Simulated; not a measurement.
## Ni$_{2}$Si: geometry relaxation (part 3 of 3)

The same run, continued: Ni$_{2}$Si (slab, 24 atoms in the cell); DFT PBEsol, scalar-relativistic, plane waves, PAW, no spin polarisation; cutoff 420 eV, 9×7×1 k-mesh, Gaussian smearing of 0.1 eV. The structure derives from an entry of the Crystallography Open Database. It belongs to a series of runs on one base structure; here: (1 0 0) slab, atoms relaxed.

Geometry of the input (Å; fractional positions):
```
3.8685  0.0000  0.0000
0.0000  4.9170  0.0000
0.0000  0.0000  27.2840
Ni 0.5000  0.0000  0.2749
Ni 0.5000  0.5000  0.2749
Si 0.0000  0.2500  0.3158
Ni 0.0000  0.7500  0.3158
Si 0.5000  0.7500  0.3567
Ni 0.5000  0.2500  0.3567
Ni 0.0000  0.0000  0.3977
Ni 0.0000  0.5000  0.3977
Si 0.5000  0.2500  0.4386
Ni 0.5000  0.7500  0.4386
Si 0.0000  0.7500  0.4795
Ni 0.0000  0.2500  0.4795
Ni 0.5000  0.0000  0.5205
Ni 0.5000  0.5000  0.5205
Si 0.0000  0.2500  0.5614
Ni 0.0000  0.7500  0.5614
Si 0.5000  0.7500  0.6023
Ni 0.5000  0.2500  0.6023
Ni 0.0000  0.0000  0.6433
Ni 0.0000  0.5000  0.6433
Si 0.5000  0.2500  0.6842
Ni 0.5000  0.7500  0.6842
Si 0.0000  0.7500  0.7251
Ni 0.0000  0.2500  0.7251
```

## Output, continued
```
  k-point 19: bands = ["-97.1550", "-97.1077", "-97.1070", "-97.0692", "-97.0533", "-96.8447", "-96.8434", "-96.8416", "-96.8403", "-96.8186", "-96.7429", "-96.7399", "-96.6003", "-96.5739", "-96.3645", "-96.3614", "-57.7892", "-57.7712", "-57.7502", "-57.7321", "-57.7271", "-57.7252", "-57.7080", "-57.6677", "-57.6433", "-57.6168", "-57.6068", "-57.5955", "-57.5854", "-57.5620", "-57.5471", "-57.4806", "-57.4471", "-57.4314", "-57.4192", "-57.4017", "-57.3945", "-57.3922", "-57.3914", "-57.3838",
      "-57.3828", "-57.3787", "-57.3778", "-57.3760", "-57.3743", "-57.3543", "-57.3239", "-57.3025", "-57.2948", "-57.2926", "-57.2823", "-57.2532", "-57.2397", "-57.2377", "-57.2139", "-57.1825", "-57.0422", "-57.0180", "-57.0117", "-57.0111", "-56.9260", "-56.9227", "-56.8008", "-56.7983", "-3.7133", "-3.3358", "-3.1491", "-3.1293", "-2.8922", "-2.6674", "-2.2441", "-1.8881", "-1.0329", "-0.9926", "-0.7077", "-0.6754", "-0.4134", "-0.2790", "-0.2416", "0.3208",
      "0.9457", "1.3471", "1.4321", "1.6177", "1.7704", "1.8133", "1.9807", "2.0509", "2.1426", "2.2053", "2.3377", "2.3736", "2.6133", "2.6590", "2.7046", "2.7619", "2.8719", "2.9398", "2.9807", "2.9984", "3.0363", "3.1346", "3.1606", "3.2006", "3.2566", "3.3197", "3.3869", "3.4320", "3.5355", "3.6660", "3.6847", "3.6956", "3.7149", "3.7311", "3.7824", "3.7926", "3.8167", "3.8295", "3.8811", "3.9068",
      "3.9574", "3.9885", "4.0574", "4.2035", "4.2528", "4.2909", "4.3466", "4.3513", "4.3994", "4.4303", "4.4407", "4.4775", "4.5339", "4.5447", "4.5719", "4.6029", "4.6345", "4.6594", "4.7069", "4.7238", "4.7469", "4.7889", "4.7926", "4.8154", "4.8334", "4.8866", "4.9278", "4.9386", "5.0124", "5.2621", "5.2955", "5.3225", "5.3485", "5.3640", "5.4375", "5.4540", "5.6080", "5.7269", "5.7822", "5.8922",
      "5.9136", "6.0104", "6.1504", "6.3944", "6.4367", "6.8675", "6.9401", "7.1006", "7.5960", "8.0251", "8.6339", "9.2274", "9.5534", "9.9527", "10.1547", "10.3745", "10.6861", "11.0658", "11.1836", "11.4802", "11.7534", "11.8609", "11.9618", "12.2545", "12.3349", "12.4006", "12.6249", "12.7451", "12.8325", "12.9152", "13.0723", "13.4680"]
--- Relaxed structure (6 steps of the walk, 6 accepted, 0 SCFs on fresh bases) ---
  F+E_penalty+E_count = -97859.55133748 eV   max|allowed force component| = 1.948e-2 eV/Å
  atoms:
    - { symbol: Ni, position: [0.5, -0.0005613434158894441, 0.28355231911860423] }
    - { symbol: Ni, position: [0.5, 0.5005613434158896, 0.28355231911860423] }
    - { symbol: Si, position: [-5.781069798729292e-34, 0.25000000000000006, 0.3046500347336243] }
    - { symbol: Ni, position: [-5.781069798729292e-34, 0.7500000000000001, 0.3126094364692925] }
    - { symbol: Si, position: [0.5, 0.7500000000000001, 0.35605578599398574] }
    - { symbol: Ni, position: [0.5, 0.25000000000000006, 0.35848702619147776] }
    - { symbol: Ni, position: [2.3722798806606846e-20, -0.0003362213641774058, 0.39771976621844213] }
    - { symbol: Ni, position: [-2.37227988066088e-20, 0.5003362213641774, 0.39771976621844213] }
    - { symbol: Si, position: [0.5, 0.25000000000000006, 0.43859832061877585] }
    - { symbol: Ni, position: [0.5, 0.7500000000000001, 0.4378375155246153] }
    - { symbol: Si, position: [-9.581095719356239e-35, 0.7500000000000001, 0.47888833459128666] }
    - { symbol: Ni, position: [-1.704890510277869e-34, 0.25000000000000006, 0.4794340377189785] }
    - { symbol: Ni, position: [0.5, -0.0012131963585898203, 0.5194198006765761] }
    - { symbol: Ni, position: [0.5, 0.50121319635859, 0.5194198006765761] }
    - { symbol: Si, position: [4.176009379167313e-34, 0.25000000000000006, 0.5608201078184365] }
    - { symbol: Ni, position: [4.176009379167313e-34, 0.7500000000000001, 0.5612810812206273] }
    - { symbol: Si, position: [0.5, 0.7500000000000001, 0.6050773502548582] }
    - { symbol: Ni, position: [0.5, 0.25000000000000006, 0.6000507512830164] }
    - { symbol: Ni, position: [8.356157307752037e-20, -0.0011843116118789466, 0.6424684958530645] }
    - { symbol: Ni, position: [-8.356157307751903e-20, 0.501184311611879, 0.6424684958530645] }
    - { symbol: Si, position: [0.5, 0.25000000000000006, 0.6811660897398351] }
    - { symbol: Ni, position: [0.5, 0.7500000000000001, 0.688917660188056] }
    - { symbol: Si, position: [7.349828367121855e-34, 0.7500000000000001, 0.72669658790952] }
    - { symbol: Ni, position: [8.781158498944491e-34, 0.25000000000000006, 0.7231091160102405] }
```

## Trajectory as extended XYZ (Å, eV, eV/Å), 6 frames, from step=1 to step=6
```
24
Lattice="3.8685 0.0000 0.0000 0.0000 4.9170 0.0000 0.0000 0.0000 27.2840" Properties=species:S:1:pos:R:3:forces:R:3 step=1 energy=-97858.82700
Ni    1.9342    0.0000    7.5000    0.0000   0.1059   1.5026
Ni    1.9342    2.4585    7.5000    0.0000  -0.1059   1.5026
Si    0.0000    1.2292    8.6167    0.0000   0.0000  -1.7494
Ni    0.0000    3.6877    8.6167    0.0000   0.0000  -0.8007
Si    1.9342    3.6877    9.7335    0.0000   0.0000  -0.5759
Ni    1.9342    1.2292    9.7335    0.0000   0.0000   0.1067
Ni    0.0000    0.0000   10.8502    0.0000   0.0246   0.0735
Ni    0.0000    2.4585   10.8502    0.0000  -0.0246   0.0735
Si    1.9342    1.2292   11.9669    0.0000   0.0000  -0.1521
Ni    1.9342    3.6877   11.9669    0.0000   0.0000   0.0441
Si    0.0000    3.6877   13.0836    0.0000   0.0000  -0.0506
Ni    0.0000    1.2292   13.0836    0.0000   0.0000   0.0284
Ni    1.9342    0.0000   14.2004    0.0000  -0.0327  -0.0114
Ni    1.9342    2.4585   14.2004    0.0000   0.0327  -0.0114
Si    0.0000    1.2292   15.3171    0.0000   0.0000   0.0922
Ni    0.0000    3.6877   15.3171    0.0000   0.0000  -0.0663
Si    1.9342    3.6877   16.4338    0.0000   0.0000   0.1550
Ni    1.9342    1.2292   16.4338    0.0000   0.0000  -0.0903
Ni    0.0000    0.0000   17.5506    0.0000   0.0089  -0.0807
Ni    0.0000    2.4585   17.5506    0.0000  -0.0089  -0.0807
Si    1.9342    1.2292   18.6673    0.0000   0.0000  -0.2947
Ni    1.9342    3.6877   18.6673    0.0000   0.0000   0.5561
Si    0.0000    3.6877   19.7840    0.0000   0.0000  -0.1093
Ni    0.0000    1.2292   19.7840    0.0000   0.0000  -0.0612
24
Lattice="3.8685 0.0000 0.0000 0.0000 4.9170 0.0000 0.0000 0.0000 27.2840" Properties=species:S:1:pos:R:3:forces:R:3 step=2 energy=-97859.20319
Ni    1.9342    0.0016    7.6057    0.0000   0.0420   0.9535
Ni    1.9342    2.4569    7.6057    0.0000  -0.0420   0.9535
Si    0.0000    1.2292    8.5644    0.0000   0.0000  -1.3124
Ni    0.0000    3.6877    8.5983    0.0000   0.0000  -0.5574
Si    1.9342    3.6877    9.7305    0.0000   0.0000  -0.4736
Ni    1.9342    1.2292    9.7382    0.0000   0.0000   0.3119
Ni    0.0000    0.0016   10.8394    0.0000  -0.0133   0.1255
Ni    0.0000    2.4569   10.8394    0.0000   0.0133   0.1255
Si    1.9342    1.2292   11.9608    0.0000   0.0000  -0.1138
Ni    1.9342    3.6877   11.9615    0.0000   0.0000   0.0157
Si    0.0000    3.6877   13.0749    0.0000   0.0000  -0.0377
Ni    0.0000    1.2292   13.0768    0.0000   0.0000   0.0359
Ni    1.9342   -0.0016   14.1935    0.0000  -0.0118  -0.0339
Ni    1.9342    2.4601   14.1935    0.0000   0.0118  -0.0339
Si    0.0000    1.2292   15.3093    0.0000   0.0000   0.0632
Ni    0.0000    3.6877   15.3102    0.0000   0.0000  -0.0491
Si    1.9342    3.6877   16.4391    0.0000   0.0000   0.1479
Ni    1.9342    1.2292   16.4173    0.0000   0.0000  -0.0995
Ni    0.0000   -0.0012   17.5397    0.0000   0.0016  -0.0699
Ni    0.0000    2.4597   17.5397    0.0000  -0.0016  -0.0699
Si    1.9342    1.2292   18.6427    0.0000   0.0000  -0.2159
Ni    1.9342    3.6877   18.6832    0.0000   0.0000   0.4464
Si    0.0000    3.6877   19.7813    0.0000   0.0000  -0.0762
Ni    0.0000    1.2292   19.7630    0.0000   0.0000  -0.0364
24
Lattice="3.8685 0.0000 0.0000 0.0000 4.9170 0.0000 0.0000 0.0000 27.2840" Properties=species:S:1:pos:R:3:forces:R:3 step=3 energy=-97859.53062
Ni    1.9342    0.0030    7.7565    0.0000   0.0079  -0.1819
Ni    1.9342    2.4555    7.7565    0.0000  -0.0079  -0.1819
Si    0.0000    1.2292    8.3883    0.0000   0.0000  -0.1884
Ni    0.0000    3.6877    8.5304    0.0000   0.0000  -0.0988
Si    1.9342    3.6877    9.6881    0.0000   0.0000   0.5208
Ni    1.9342    1.2292    9.7873    0.0000   0.0000   0.1376
Ni    0.0000   -0.0018   10.8424    0.0000  -0.0214   0.0381
Ni    0.0000    2.4603   10.8424    0.0000   0.0214   0.0381
Si    1.9342    1.2292   11.9612    0.0000   0.0000   0.1321
Ni    1.9342    3.6877   11.9472    0.0000   0.0000  -0.1948
Si    0.0000    3.6877   13.0614    0.0000   0.0000  -0.0098
Ni    0.0000    1.2292   13.0767    0.0000   0.0000  -0.0005
Ni    1.9342   -0.0047   14.1762    0.0000  -0.0046  -0.0304
Ni    1.9342    2.4632   14.1762    0.0000   0.0046  -0.0304
Si    0.0000    1.2292   15.2989    0.0000   0.0000   0.0339
Ni    0.0000    3.6877   15.3048    0.0000   0.0000   0.0147
Si    1.9342    3.6877   16.4810    0.0000   0.0000   0.0902
Ni    1.9342    1.2292   16.3805    0.0000   0.0000  -0.0362
Ni    0.0000   -0.0051   17.5275    0.0000  -0.0036  -0.0297
Ni    0.0000    2.4636   17.5275    0.0000   0.0036  -0.0297
Si    1.9342    1.2292   18.5953    0.0000   0.0000  -0.0489
Ni    1.9342    3.6877   18.7648    0.0000   0.0000   0.0530
Si    0.0000    3.6877   19.8051    0.0000   0.0000   0.0187
Ni    0.0000    1.2292   19.7321    0.0000   0.0000  -0.0187
24
Lattice="3.8685 0.0000 0.0000 0.0000 4.9170 0.0000 0.0000 0.0000 27.2840" Properties=species:S:1:pos:R:3:forces:R:3 step=4 energy=-97859.55046
Ni    1.9342   -0.0024    7.7377    0.0000   0.0184  -0.0193
Ni    1.9342    2.4609    7.7377    0.0000  -0.0184  -0.0193
Si    0.0000    1.2292    8.3230    0.0000   0.0000  -0.0214
Ni    0.0000    3.6877    8.5279    0.0000   0.0000  -0.0216
Si    1.9342    3.6877    9.7075    0.0000   0.0000   0.0861
Ni    1.9342    1.2292    9.7827    0.0000   0.0000   0.0307
Ni    0.0000   -0.0021   10.8462    0.0000   0.0063   0.0279
Ni    0.0000    2.4606   10.8462    0.0000  -0.0063   0.0279
Si    1.9342    1.2292   11.9715    0.0000   0.0000  -0.0596
Ni    1.9342    3.6877   11.9413    0.0000   0.0000   0.0078
Si    0.0000    3.6877   13.0663    0.0000   0.0000  -0.0252
Ni    0.0000    1.2292   13.0810    0.0000   0.0000   0.0034
Ni    1.9342   -0.0059   14.1716    0.0000  -0.0086  -0.0032
Ni    1.9342    2.4644   14.1716    0.0000   0.0086  -0.0032
Si    0.0000    1.2292   15.3033    0.0000   0.0000  -0.0176
Ni    0.0000    3.6877   15.3139    0.0000   0.0000   0.0002
Si    1.9342    3.6877   16.5090    0.0000   0.0000  -0.0029
Ni    1.9342    1.2292   16.3727    0.0000   0.0000   0.0084
Ni    0.0000   -0.0061   17.5275    0.0000  -0.0012   0.0090
Ni    0.0000    2.4646   17.5275    0.0000   0.0012   0.0090
Si    1.9342    1.2292   18.5873    0.0000   0.0000  -0.0294
Ni    1.9342    3.6877   18.7963    0.0000   0.0000   0.0140
Si    0.0000    3.6877   19.8337    0.0000   0.0000  -0.0276
Ni    0.0000    1.2292   19.7249    0.0000   0.0000   0.0268
24
Lattice="3.8685 0.0000 0.0000 0.0000 4.9170 0.0000 0.0000 0.0000 27.2840" Properties=species:S:1:pos:R:3:forces:R:3 step=5 energy=-97859.55134
Ni    1.9342   -0.0028    7.7364    0.0000   0.0023   0.0004
Ni    1.9342    2.4613    7.7364    0.0000  -0.0023   0.0004
Si    0.0000    1.2292    8.3121    0.0000   0.0000  -0.0003
Ni    0.0000    3.6877    8.5292    0.0000   0.0000   0.0033
Si    1.9342    3.6877    9.7146    0.0000   0.0000   0.0047
Ni    1.9342    1.2292    9.7810    0.0000   0.0000  -0.0067
Ni    0.0000   -0.0017   10.8514    0.0000  -0.0023   0.0013
Ni    0.0000    2.4601   10.8514    0.0000   0.0023   0.0013
Si    1.9342    1.2292   11.9667    0.0000   0.0000  -0.0048
Ni    1.9342    3.6877   11.9460    0.0000   0.0000  -0.0035
Si    0.0000    3.6877   13.0660    0.0000   0.0000   0.0013
Ni    0.0000    1.2292   13.0809    0.0000   0.0000  -0.0013
Ni    1.9342   -0.0060   14.1719    0.0000  -0.0038   0.0007
Ni    1.9342    2.4645   14.1719    0.0000   0.0038   0.0007
Si    0.0000    1.2292   15.3014    0.0000   0.0000   0.0013
Ni    0.0000    3.6877   15.3140    0.0000   0.0000   0.0028
Si    1.9342    3.6877   16.5089    0.0000   0.0000  -0.0033
Ni    1.9342    1.2292   16.3718    0.0000   0.0000   0.0011
Ni    0.0000   -0.0058   17.5291    0.0000  -0.0018   0.0017
Ni    0.0000    2.4643   17.5291    0.0000   0.0018   0.0017
Si    1.9342    1.2292   18.5850    0.0000   0.0000   0.0120
Ni    1.9342    3.6877   18.7964    0.0000   0.0000  -0.0050
Si    0.0000    3.6877   19.8272    0.0000   0.0000   0.0097
Ni    0.0000    1.2292   19.7293    0.0000   0.0000  -0.0196
24
Lattice="3.8685 0.0000 0.0000 0.0000 4.9170 0.0000 0.0000 0.0000 27.2840" Properties=species:S:1:pos:R:3:forces:R:3 step=6 energy=-97859.55134
Ni    1.9342   -0.0028    7.7364    0.0000   0.0024   0.0003
Ni    1.9342    2.4613    7.7364    0.0000  -0.0024   0.0003
Si    0.0000    1.2292    8.3121    0.0000   0.0000  -0.0004
Ni    0.0000    3.6877    8.5292    0.0000   0.0000   0.0032
Si    1.9342    3.6877    9.7146    0.0000   0.0000   0.0047
Ni    1.9342    1.2292    9.7810    0.0000   0.0000  -0.0067
Ni    0.0000   -0.0017   10.8514    0.0000  -0.0022   0.0013
Ni    0.0000    2.4601   10.8514    0.0000   0.0022   0.0013
Si    1.9342    1.2292   11.9667    0.0000   0.0000  -0.0048
Ni    1.9342    3.6877   11.9460    0.0000   0.0000  -0.0034
Si    0.0000    3.6877   13.0660    0.0000   0.0000   0.0013
Ni    0.0000    1.2292   13.0809    0.0000   0.0000  -0.0013
Ni    1.9342   -0.0060   14.1719    0.0000  -0.0038   0.0007
Ni    1.9342    2.4645   14.1719    0.0000   0.0038   0.0007
Si    0.0000    1.2292   15.3014    0.0000   0.0000   0.0013
Ni    0.0000    3.6877   15.3140    0.0000   0.0000   0.0027
Si    1.9342    3.6877   16.5089    0.0000   0.0000  -0.0033
Ni    1.9342    1.2292   16.3718    0.0000   0.0000   0.0010
Ni    0.0000   -0.0058   17.5291    0.0000  -0.0018   0.0018
Ni    0.0000    2.4643   17.5291    0.0000   0.0018   0.0018
Si    1.9342    1.2292   18.5850    0.0000   0.0000   0.0120
Ni    1.9342    3.6877   18.7964    0.0000   0.0000  -0.0050
Si    0.0000    3.6877   19.8272    0.0000   0.0000   0.0097
Ni    0.0000    1.2292   19.7293    0.0000   0.0000  -0.0195
```

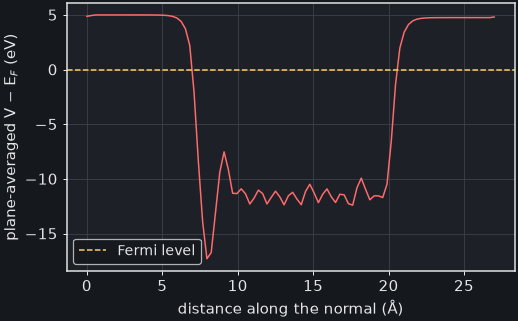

**Figure 1.** Plane average of the electrostatic potential energy of an electron across the cell, from the Fermi level. The vacuum level lies 4.75 eV above the Fermi level on the upper side and 5.00 eV on the lower.

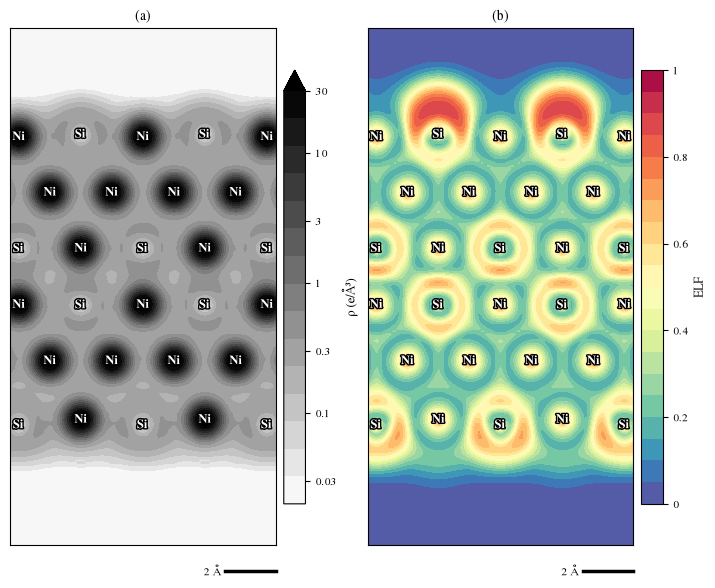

**Figure 2.** (a) valence charge density (pseudo); (b) ELF on the (100) plane of the calculation cell, a cut from vacuum to vacuum. Atoms in the plane: Si and Ni. Si–Ni (2.25 Å): ρ at the midpoint is about 0.51 e/Å³; the ELF peaks at about 0.70 between the atoms. Si–Ni (2.25 Å): the density is about 0.51 e/Å³ at the midpoint; the ELF peaks at about 0.70 between the atoms. Si–Ni (2.46 Å): ρ is about 0.35 e/Å³ halfway; the ELF is about 0.40 at the midpoint. Ni–Ni (2.46 Å): the density is about 0.35 e/Å³ at the midpoint; the ELF is about 0.25 at the midpoint; no shared electron pair. The density dies away to nearly zero in the vacuum. The strong features right at Ni lie inside the PAW spheres (semicore, d or f shells) and say nothing about bonding. The plotted fields are those of the smooth pseudo-waves, so they aren't physical inside the PAW spheres.

## Key numbers

```csv
quantity,value
outcome,converged
electrons treated,320
free energy,−97859.5513 eV
"work function, top face",4.75 eV
"work function, bottom face",5.00 eV
Fermi energy,6.185 eV
gap on the k-point mesh,none (metallic)
final volume,518.97 Å³
work function (upper face),4.75 eV
largest force (length of the vector) at the end,0.019 eV/Å
wall time,5.7 min (CPU time 22 min)
peak memory,3 GiB
```

## Remarks

Warnings of the run: the exchange-correlation potential is rough where the density is thin. The run has no spin polarisation, so a magnetic state may lie lower.

Hardware used: 4 threads of Intel Xeon 6975P-C (Granite Rapids). The host was shared with other jobs. The program was a development build.
